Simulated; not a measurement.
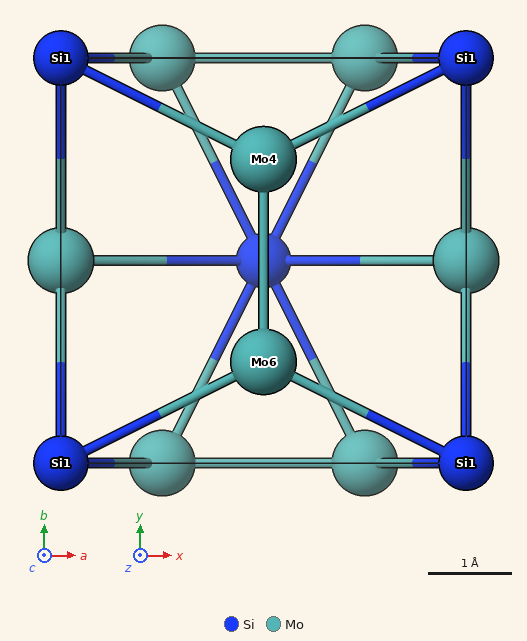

A scan of solid SiMo3 (Pm-3n): the cell is strained equally along x and y, with the atoms kept at their fractional coordinates. x, y and z are the Cartesian axes of the input. The picture shows the reference cell. Style: ball-and-stick. Shown: the cell of the calculation, along the c axis.

Theory: DFT PBE, scalar-relativistic, plane waves, PAW. (plane-wave cutoff 420 eV; k-point mesh 8 × 8 × 8; occupations gaussian; smearing width 0.15 eV; no spin polarisation). Energies (free energies at the smearing named) are counted from the relaxed crystal.

```
Si Mo
1.0
     4.90645    0.00000    0.00000
     0.00000    4.90645    0.00000
     0.00000    0.00000    4.90645
Si Mo
2 6
Direct
  0.00000 0.00000 0.00000
  0.50000 0.50000 0.50000
  0.25000 0.00000 0.50000
  0.50000 0.75000 0.00000
  0.75000 0.00000 0.50000
  0.50000 0.25000 0.00000
  0.00000 0.50000 0.75000
  0.00000 0.50000 0.25000
```

**What energies does the calculation give (the strain: −0.0600, −0.0450, −0.0300, −0.0150, 0.0000, 0.0150, 0.0300, 0.0450, 0.0525, 0.0600)?**

| strain | E − E(ref) (meV/atom) |
| --- | --- |
| −0.0600 | 243.4 |
| −0.0450 | 130.7 |
| −0.0300 | 55.5 |
| −0.0150 | 13.3 |
| 0.0000 | 0.0 |
| 0.0150 | 12.0 |
| 0.0300 | 45.8 |
| 0.0450 | 98.5 |
| 0.0525 | 131.1 |
| 0.0600 | 167.5 |

Of the computed points the lowest is at the strain 0.00, 0.0 meV/atom. The curvature at zero strain, (1/V) d²E/dε², is about 1200 GPa; it is C₁₁ + C₂₂ + 2C₁₂ with clamped ions. The distortion takes the space group from Pm-3n to P4_2/mmc. At the strain −0.06 the cell of the drawing goes a 4.906 → 4.612 Å, b 4.906 → 4.612 Å.

Timing: 10 of the runs behind this (PBE single point; inputs of 8 atoms) needed 17 to 30 s of wall time each (median 27 s), on 2 threads of AMD EPYC (Zen 3). Launch command: `dft run input.yaml --threads 2 --pin off --max-ram 5120MiB --backend cpu --events-out ev --progress --plain --runs-dir out`. The hosts were shared with other jobs. The program was a development build.
